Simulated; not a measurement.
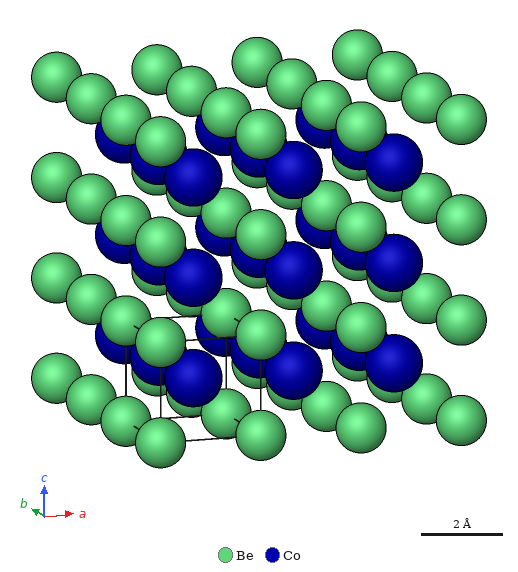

Crystalline BeCo (set up in P4/mmm), before the relaxation. Style: spheres-only. Shown: the cell of the calculation, repeated 3 × 3 × 3 with one cell outlined, slightly off an axis.

Case: biaxial strain in the a-b plane of +2.0 %; c and atoms relaxed.

Computed with an electronic-structure code, DFT PBE, scalar-relativistic, plane waves, PAW.

Input file:
```yaml
crystal:
  lattice:
    - [2.6446594565, 0.0, 0.0]
    - [0.0, 2.6446594565, 0.0]
    - [0.0, 0.0, 2.5616897481]
  atoms:
    - { symbol: Be, position: [0.0, 0.0, 0.0] }
    - { symbol: Co, position: [0.5, 0.5, 0.5], spin: 0.47 }
basis:
  ecutwfc: 420
kpoints:
  mp_grid: { grid: [16, 16, 16] }
hamiltonian:
  xc: pbe
scf:
  occupations: { method: gaussian, width: 0.1 }
output:
  forces: true
  stress: true
  eigenvalues: true
  populations: true
magnetization:
  spin_polarized: true
relax:
  adjacent_minimum: "off"
  f_tol: 0.008
  max_steps: 40
  cell: { stress_tol: 0.015, fix: [a, b, gamma] }
```

Run as
```bash
dft run input.yaml --threads 1 --pin off --max-ram 1331MiB --backend cpu --events-out ev --progress --plain --runs-dir out
```

Predict the outcome.

Answer. No atom moves by more than 0.005 Å relative to the cell. The volume changes by −0.5 %, with a = b unchanged at 2.645 Å, c 2.562 → 2.550 Å (−0.5 %). Near-neighbour distances that change, for instance: Co2–Co2 2.562 → 2.550 Å. The space group stays P4/mmm (No. 123). The energy falls by 0.2 meV per atom in 3 accepted moves (4 points after the start). All forces vanish by symmetry, so only the cell relaxes. The pressure goes from −5.01 to −4.12 GPa. The SCF was repeated once at an unchanged geometry on a basis and grid sized afresh for the cell, which shifted the energy by less than 0.05 meV per atom at most. The run took of the order of 100 core-seconds on a shared host.
